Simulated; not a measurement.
Geometry relaxation, with input and output: HfO2 (part 2 of 2)

The same run, continued: HfO2 (P4₂/nmc, 6 atoms in the cell); DFT PBE, scalar-relativistic, plane waves, PAW, PAW set soft_1, no spin polarisation; cutoff 520 eV, 6×6×6 k-mesh, Gaussian smearing of 0.05 eV. The structure derives from an entry of the Crystallography Open Database.

Geometry of the input (Å; fractional positions):
```
0.0000  -2.5489  -2.5489
0.0000  2.5489  -2.5489
5.0978  0.0000  0.0000
Hf 0.5000  0.5000  0.5000
Hf 0.0000  0.0000  0.0000
O  -0.0000  0.5000  0.6981
O  0.5000  -0.0000  0.3019
O  -0.0000  0.5000  0.1981
O  0.5000  -0.0000  0.8019
```

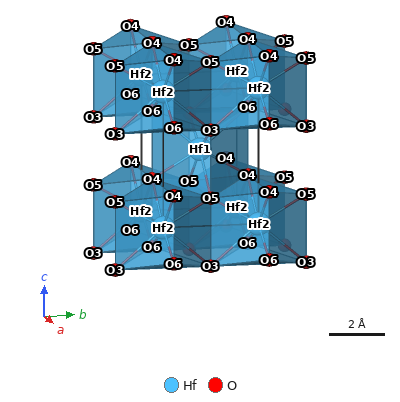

**Figure 1.** The geometry at step 3 of the log (polyhedral view of the cell of the calculation, seen slightly off an axis; polyhedra are completed across the faces of the cell; atoms are numbered from 1 in the order of the input).

```
SCF converged after 2 iterations
Free energy (F): -33724.684152 eV
Harris-Foulkes:  -33724.684152 eV  (|F-HF|=2.15e-8)
Internal energy: -33724.684152 eV  (E = F + TS)
E sigma→0 (E₀):  -33724.684152 eV
Fermi energy:    16.153685 eV
--- Per-component energies (eV) ---
  E_band       = -11.909346
  E_kinetic    = 1486.516476
  E_local      = -14107.994182  (includes V_loc(G=0)·N_el)
  E_nonlocal   = 338.813477
  E_hartree    = 6723.557433
  E_xc         = -819.806500
  E_vxc        = -875.763945  (∫ρ·V_xc dr)
  E_paw        = -16051.464541  (= ΣΔE_a)
  E_vpaw       = -300.598688  (= ΣTr[D̂ρ^β])
  E_aug_tail   = 0.000897  (compensation charges beyond the density's cutoff)
  E_ewald      = -11294.307213
  E_smearing   = -0.000000  (= −TS)
  E_closure    = -0.000000  (closes the sum)
  Σ components = -33724.684152   (vs F -33724.684152, Δ=0.00e0)
--- Forces (eV/Å), atoms counted from 1 ---
  atom   1  Hf     0.00000000     0.00000000    -0.00000000
  atom   2  Hf    -0.00000000     0.00000000    -0.00000000
  atom   3  O      0.00685980     0.00000000    -0.00000000
  atom   4  O     -0.00685980     0.00000000    -0.00000000
  atom   5  O      0.00685980     0.00000000     0.00000000
  atom   6  O     -0.00685980     0.00000000     0.00000000
  max |Σ_I F_I| component: 6.51e-18 eV/Å
--- Stress (GPa, compression-positive) ---
       10.237745       0.000000       0.000000
        0.000000       2.259870      -0.000000
        0.000000       0.000000       2.259870
  P = ⅓ Tr σ = 4.9192 GPa (49.192 kbar)
--- Band table (eV; the first three rows and the last of 40) ---
  k-point 0: bands = ["-46.5026", "-46.4854", "-15.5087", "-15.1533", "-15.1533", "-15.0869", "-15.0362", "-15.0362", "-4.2469", "-2.6979", "-2.2462", "-1.7453", "3.6288", "3.6288", "3.6312", "3.6427", "3.6427", "3.6600", "3.6658", "3.6733", "3.6733", "3.6868", "3.6892", "3.6892", "3.6981", "3.8615", "8.3922", "9.0787", "9.2553", "9.2553", "11.1166", "11.1166", "12.5315", "12.5315", "13.5271", "13.6787", "13.6787", "13.8780", "18.3755", "18.4276", "19.4417", "19.9392", "20.3390", "21.4548", "22.7698", "22.7698"]
  k-point 1: bands = ["-46.5014", "-46.4866", "-15.4828", "-15.1455", "-15.1455", "-15.1178", "-15.0441", "-15.0441", "-4.1295", "-2.6393", "-2.4102", "-1.8087", "3.6302", "3.6302", "3.6318", "3.6435", "3.6435", "3.6618", "3.6723", "3.6723", "3.6749", "3.6849", "3.6876", "3.6878", "3.6878", "3.8409", "8.6664", "9.3259", "9.3259", "9.3603", "10.8591", "10.8591", "12.7441", "12.7441", "13.0143", "13.4598", "13.6997", "13.6997", "18.4621", "18.5804", "19.4743", "19.8097", "20.7021", "21.8738", "22.8103", "22.8103"]
  k-point 2: bands = ["-46.4983", "-46.4897", "-15.4105", "-15.2002", "-15.1243", "-15.1243", "-15.0656", "-15.0656", "-3.8011", "-2.8210", "-2.4747", "-1.9912", "3.6335", "3.6335", "3.6361", "3.6448", "3.6448", "3.6659", "3.6666", "3.6705", "3.6705", "3.6800", "3.6845", "3.6845", "3.7005", "3.7927", "9.4341", "9.5325", "9.5325", "10.1337", "10.3830", "10.3830", "11.8521", "12.4421", "13.0665", "13.0665", "13.7409", "13.7409", "18.7089", "18.9709", "19.4796", "19.5366", "21.4553", "22.7938", "22.9566", "22.9566"]
  k-point 39: bands = ["-46.4848", "-46.4848", "-15.3529", "-15.3529", "-15.3529", "-15.3529", "-15.1991", "-15.1991", "-2.3110", "-2.3110", "-2.3110", "-2.3110", "3.6298", "3.6298", "3.6358", "3.6358", "3.6481", "3.6481", "3.6481", "3.6481", "3.6512", "3.6512", "3.6956", "3.6956", "3.6956", "3.6956", "9.3629", "9.3629", "9.3653", "9.3653", "11.9610", "11.9610", "11.9610", "11.9610", "12.4001", "12.4001", "13.7904", "13.7904", "19.6139", "19.6139", "19.9845", "19.9845", "21.1386", "21.1386", "21.1386", "21.1386"]
--- Relaxed structure (4 steps of the walk, 4 accepted, 0 SCFs on fresh bases) ---
  F+E_penalty+E_count = -33724.68415247 eV   max|allowed force component| = 6.860e-3 eV/Å
  atoms:
    - { symbol: Hf, position: [0.5, 0.5, 0.5] }
    - { symbol: Hf, position: [-2.3858047354841752e-36, -2.9761069380781977e-36, 0.0] }
    - { symbol: O, position: [0.0, 0.5, 0.7031362699476956] }
    - { symbol: O, position: [0.5, 0.0, 0.2968637300523044] }
    - { symbol: O, position: [0.0, 0.5, 0.20313626994769568] }
    - { symbol: O, position: [0.5, 0.0, 0.7968637300523045] }
```

**Trajectory as extended XYZ (Å, eV, eV/Å), 4 frames, from step=1 to step=4**
```
6
Lattice="0.0000 -2.5489 -2.5489 0.0000 2.5489 -2.5489 5.0978 0.0000 0.0000" Properties=species:S:1:pos:R:3:forces:R:3 step=1 energy=-33724.67716
Hf    2.5489    0.0000   -2.5489    0.0000   0.0000   0.0000
Hf    0.0000    0.0000    0.0000    0.0000   0.0000   0.0000
O     3.5588    1.2745   -1.2745    0.1330   0.0000   0.0000
O     1.5391   -1.2745   -1.2745   -0.1330   0.0000   0.0000
O     1.0099    1.2745   -1.2745    0.1330   0.0000   0.0000
O     4.0880   -1.2745   -1.2745   -0.1330   0.0000   0.0000
6
Lattice="0.0000 -2.5489 -2.5489 0.0000 2.5489 -2.5489 5.0978 0.0000 0.0000" Properties=species:S:1:pos:R:3:forces:R:3 step=2 energy=-33724.68114
Hf    2.5489    0.0000   -2.5489    0.0000   0.0000   0.0000
Hf    0.0000    0.0000    0.0000    0.0000   0.0000   0.0000
O     3.5679    1.2745   -1.2745    0.0857   0.0000   0.0000
O     1.5299   -1.2745   -1.2745   -0.0857   0.0000   0.0000
O     1.0190    1.2745   -1.2745    0.0857   0.0000   0.0000
O     4.0789   -1.2745   -1.2745   -0.0857   0.0000   0.0000
6
Lattice="0.0000 -2.5489 -2.5489 0.0000 2.5489 -2.5489 5.0978 0.0000 0.0000" Properties=species:S:1:pos:R:3:forces:R:3 step=3 energy=-33724.68415
Hf    2.5489    0.0000   -2.5489    0.0000   0.0000   0.0000
Hf    0.0000    0.0000    0.0000    0.0000   0.0000   0.0000
O     3.5845    1.2745   -1.2745    0.0069   0.0000   0.0000
O     1.5134   -1.2745   -1.2745   -0.0069   0.0000   0.0000
O     1.0356    1.2745   -1.2745    0.0069   0.0000   0.0000
O     4.0623   -1.2745   -1.2745   -0.0069   0.0000   0.0000
6
Lattice="0.0000 -2.5489 -2.5489 0.0000 2.5489 -2.5489 5.0978 0.0000 0.0000" Properties=species:S:1:pos:R:3:forces:R:3 step=4 energy=-33724.68415
Hf    2.5489    0.0000   -2.5489    0.0000   0.0000   0.0000
Hf    0.0000    0.0000    0.0000    0.0000   0.0000   0.0000
O     3.5845    1.2745   -1.2745    0.0069   0.0000   0.0000
O     1.5134   -1.2745   -1.2745   -0.0069   0.0000   0.0000
O     1.0356    1.2745   -1.2745    0.0069   0.0000   0.0000
O     4.0623   -1.2745   -1.2745   -0.0069   0.0000   0.0000
```

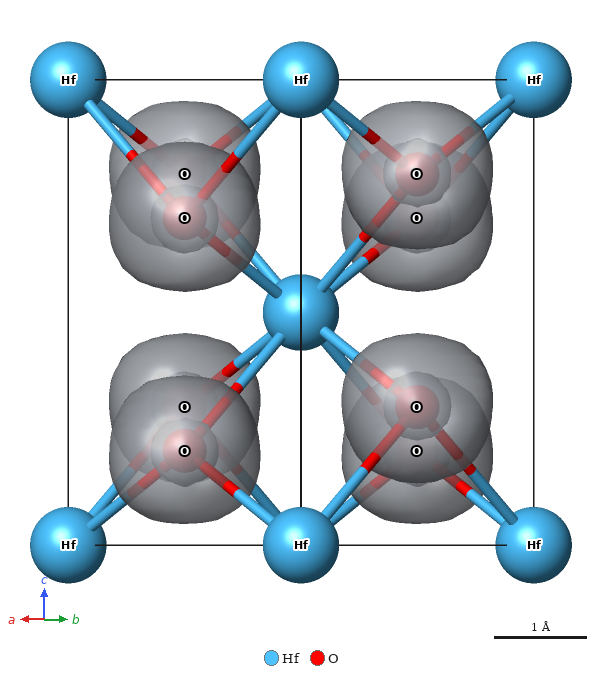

**Figure 2.** Isosurface of the electron localisation function at 0.7 (grey), seen along [110]. Only the valence region is drawn (cores and ρ < 0.01 e/Å³ removed). Sticks mark near contacts. The outline is the cell set on symmetry axes. Profiles from the grid: Hf–O (2.08 Å): the ELF peaks at about 0.85 in the valence shell of O, 0.6 Å from its nucleus, and drops to about 0.20 between the two atoms. Hf–O (2.35 Å): the ELF peaks at about 0.85 in the valence shell of O, 0.6 Å from its nucleus, and drops to about 0.10 between the two atoms. The plotted fields are those of the smooth pseudo-waves, so they aren't physical inside the PAW spheres.

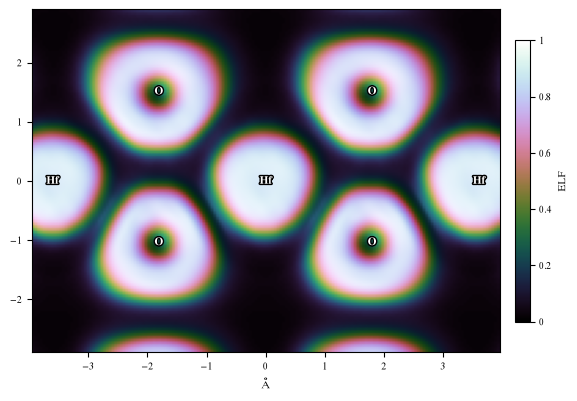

**Figure 3.** Electron localisation function on the (100) plane of the conventional cell. Atoms in the plane: Hf and O. Hf–O (2.08 Å): the ELF peaks at about 0.85 in the valence shell of O, 0.6 Å from its nucleus, and drops to about 0.20 between the two atoms. Hf–O (2.35 Å): the ELF peaks at about 0.85 in the valence shell of O, 0.6 Å from its nucleus, and drops to about 0.10 between the two atoms. The strong features right at Hf lie inside the PAW spheres (semicore, d or f shells) and say nothing about bonding.

The PBE relaxation behind this (6 atoms in its input) needed 40 s (wall time) on 2 threads of Arm Neoverse N1, with a peak memory of 0.44 GiB. Launch command: `dft run input.yaml --threads 2 --pin off --max-ram 4096MiB --backend cpu --events-out ev --progress --plain --runs-dir out`. The host was shared, and the program was a development build.
